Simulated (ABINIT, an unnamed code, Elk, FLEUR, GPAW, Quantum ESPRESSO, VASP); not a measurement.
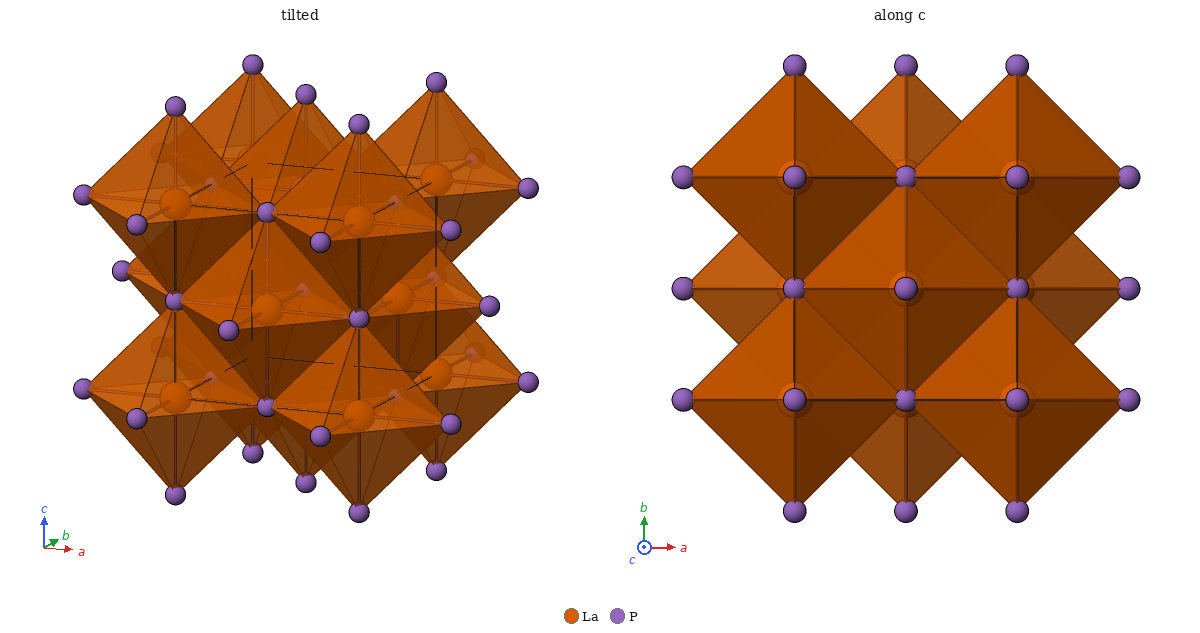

LaP, rock salt (NaCl type), space group Fm-3m (No. 225), a = 6.025 Å, b = 6.025 Å, c = 6.025 Å, α = 90.00°, β = 90.00°, γ = 90.00° (27.34 Å³/atom). Shown here is a polyhedral view of the crystal, taken slightly off an axis and along the c axis. Lines trace the edges of the conventional unit cell. Some atoms of the next cells are drawn as well. The cell is a structure as deposited in the Crystallography Open Database.

The cell was scaled uniformly, at fixed shape and fractional positions, in seven programs or potential sets. Alike in all runs: functional PBE; k mesh 8 × 8 × 8 on the run's cell of 2 atoms; occupations fermi-dirac, width 0.05 eV; no spin polarisation; no spin-orbit coupling.

Energies from FLEUR (all-electron):

```tsv
volume (Å³/atom)	E − E(lowest point) (meV/atom)
25.699	38.03
26.245	19.66
26.792	7.56
27.339	1.17
27.886	0.00
28.432	3.56
28.979	11.40
```

What equilibrium volume and bulk modulus do these points give?

V0 = 27.74 Å³/atom (a0 = 6.054 Å), B0 = 72.0 GPa and B0′ = 3.8. V0 lies 1.5 % above the volume of the cell as given.

The same fit in all programs:

| program | V0 (Å³/atom) | a0 (Å) | B0 (GPa) | B0′ |
| --- | --- | --- | --- | --- |
| FLEUR (all-electron) | 27.74 | 6.054 | 72.0 | 3.8 |
| ABINIT (JTH PAW PBE v2.0) | 27.78 | 6.057 | 72.0 | 4.0 |
| Quantum ESPRESSO (SSSP 1.3 efficiency) | 27.76 | 6.056 | 72.1 | 3.8 |
| unnamed-code LAPW (all-electron) | 27.74 | 6.054 | 72.0 | 3.8 |
| Elk (all-electron) | ? | ? | ? | ? |
| VASP (PBE potentials, release 64 La, P) | 27.69 | 6.050 | 72.2 | 3.8 |
| GPAW (PAW data 1.2.1) | 27.76 | 6.056 | 72.2 | 3.8 |

What does Elk (all-electron) give?

V0 = 27.74 Å³/atom, a0 = 6.054 Å, B0 = 72.0 GPa and B0′ = 3.8. The other rows span 27.69 to 27.78 Å³/atom and 72.0 to 72.2 GPa.

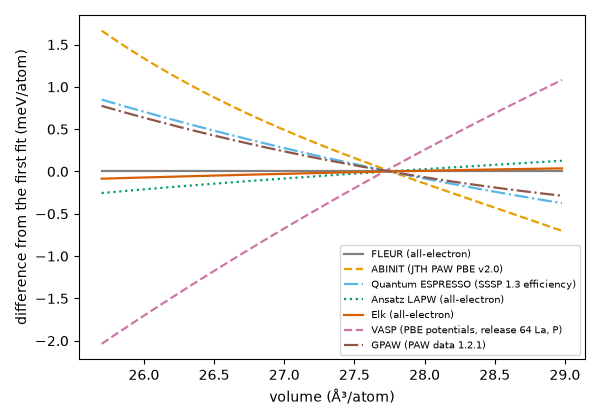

Each fitted curve, counted from its own minimum, less that of FLEUR (all-electron). With one functional throughout, the spread comes from potentials, basis sets and numerical settings; B0′ is uncertain by a few tenths over so narrow a range.

Notes on single rows: GPAW (PAW data 1.2.1): one-centre terms of the f shell are cut off.

Wall-clock times with 2 atoms in the input: PBE equation of state in the unnamed code, 27 s on 2 threads. Each time covers all that its run computed. The hosts were shared, so the times are rough. The unnamed code was a development build. The version of Quantum ESPRESSO was 7.5.
